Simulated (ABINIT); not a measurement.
**ZnS: effective mass calculation (part 3 of 3)**

Continued. System: ZnS (P6₃mc, 4 atoms in the cell). Method: Kohn-Sham DFT of a periodic cell, PBE, PseudoDojo NC SR PBE v0.4.1 standard, no spin polarisation (ABINIT 10.8.3); cutoff 1142.88 eV, 6×6×4 k-mesh, fixed occupations. The structure derives from an entry of the Crystallography Open Database.

Geometry of the input (Å; fractional positions):
```
3.8110  0.0000  0.0000
-1.9055  3.3004  0.0000
0.0000  0.0000  6.2340
Zn 0.6667  0.3333  0.5000
Zn 0.3333  0.6667  0.0000
S  0.6667  0.3333  0.8850
S  0.3333  0.6667  0.3850
```

What the program printed, continued
```
 K-point ( 0.000, 0.000, 0.000) | band =    26
 Effective mass tensor:
             -6.9291233112              0.0000000154             -0.0000000000
              0.0000000154             -6.9291234312             -0.0000000000
             -0.0000000000             -0.0000000000             -0.1498035281
 Effective mass tensor eigenvalues:
             -6.9291234332             -6.9291233092             -0.1498035281
 Angular average effective mass 1/(<1/m>)=  -0.4307839963
 Angular average effective mass for Frohlich model (<m**0.5>)**2=  -1.0385087604
 Effective masses along directions: (cart. coord. / red. coord. -> eff. mass)
    1:   1.000000  0.000000  0.000000 /   0.894427 -0.447214  0.000000 ->  -6.9291233112
    2:   0.000000  1.000000  0.000000 /   0.000000  1.000000  0.000000 ->  -6.9291234312
    3:   0.000000  0.000000  1.000000 /   0.000000  0.000000  1.000000 ->  -0.1498035281
    4:   0.707107  0.707107  0.000000 /   0.939071  0.343724  0.000000 ->  -6.9291233558
    5:   0.577350  0.577350  0.577350 /   0.512330  0.187526  0.838065 ->  -0.4307839963

 K-point ( 0.000, 0.000, 0.000) | band =    27
 Effective mass tensor:
              0.1848606495             -0.0000000000             -0.0000000000
             -0.0000000000              0.1848606495             -0.0000000000
             -0.0000000000             -0.0000000000              0.1636348099
 Effective mass tensor eigenvalues:
              0.1636348099              0.1848606495              0.1848606495
 Angular average effective mass 1/(<1/m>)=   0.1771988831
 Angular average effective mass for Frohlich model (<m**0.5>)**2=   0.1773783335
 Effective masses along directions: (cart. coord. / red. coord. -> eff. mass)
    1:   1.000000  0.000000  0.000000 /   0.894427 -0.447214  0.000000 ->   0.1848606495
    2:   0.000000  1.000000  0.000000 /   0.000000  1.000000  0.000000 ->   0.1848606495
    3:   0.000000  0.000000  1.000000 /   0.000000  0.000000  1.000000 ->   0.1636348099
    4:   0.707107  0.707107  0.000000 /   0.939071  0.343724  0.000000 ->   0.1848606495
    5:   0.577350  0.577350  0.577350 /   0.512330  0.187526  0.838065 ->   0.1771988831

 END OF EFFECTIVE MASSES SECTION

================================================================================

 ---- first-order wavefunction calculations are completed ----

 Total localisation tensor (bohr^2) in cartesian coordinates
  WARNING : still subject to testing - especially symmetries.
      direction              matrix element
   alpha     beta       real part   imaginary part
     1        1       3.8519919657   -0.0000000000
     1        2      -1.3343691589    0.0000000000
     1        3       0.0000000000    0.0000000000
     2        1      -1.3343691589    0.0000000000
     2        2       2.3111951793   -0.0000000000
     2        3       0.0000000000    0.0000000000
     3        1       0.0000000000    0.0000000000
     3        2       0.0000000000    0.0000000000
     3        3       1.7482200635   -0.0000000000

 respfn : d/dk was computed, but no 2DTE, so no DDB output.

== END DATASET(S) ==============================================================
================================================================================

 -outvars: echo values of variables after computation  --------
            acell      7.2017462609E+00  7.2017462609E+00  1.1780552661E+01 Bohr
           etotal1    -4.4027658356E+02
           etotal3    -2.0296537323E+01
            fcart1     1.1964410300E-27  6.9076555072E-28  6.2632241906E-03
                      -1.1964410300E-27 -6.9076555072E-28  6.2632241906E-03
                       2.9911025750E-28  1.7269138768E-28 -6.2632241906E-03
                      -2.9911025750E-28 -1.7269138768E-28 -6.2632241906E-03
            rprim      1.0000000000E+00  0.0000000000E+00  0.0000000000E+00
                      -5.0000000000E-01  8.6602540380E-01  0.0000000000E+00
                       0.0000000000E+00  0.0000000000E+00  1.0000000000E+00
           strten1    -1.0228580576E-04 -1.0228580623E-04 -3.1870832304E-05
                       0.0000000000E+00  0.0000000000E+00  0.0000000000E+00
           xangst      1.9054999987E+00  1.1001409372E+00  3.1169999979E+00
                      -7.0517665732E-17  2.2002818744E+00  0.0000000000E+00
                       1.9054999987E+00  1.1001409372E+00  5.5170899962E+00
                      -7.0517665732E-17  2.2002818744E+00  2.4000899984E+00
             xred      6.6666666667E-01  3.3333333333E-01  5.0000000000E-01
                       3.3333333333E-01  6.6666666667E-01  0.0000000000E+00
                       6.6666666667E-01  3.3333333333E-01  8.8500000000E-01
                       3.3333333333E-01  6.6666666667E-01  3.8500000000E-01
 Calculation completed.
```

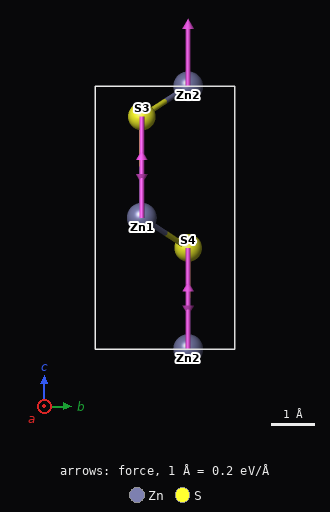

Figure 1. Forces on the atoms as pink arrows (ball-and-stick view of the cell of the calculation, along the a axis; atoms are numbered from 1 in the order of the input). The largest act on Zn1, Zn2 (0.32 eV/Å); S3, S4 (0.32 eV/Å). The geometry is not a stationary point of this energy.

Run time: the ABINIT run behind this (4 atoms in its input) took 7 min of wall time on one thread of Intel Xeon at 2.7 GHz. The command was `abinit run.abi > log 2>&1`. The host was shared, so the time is rough.
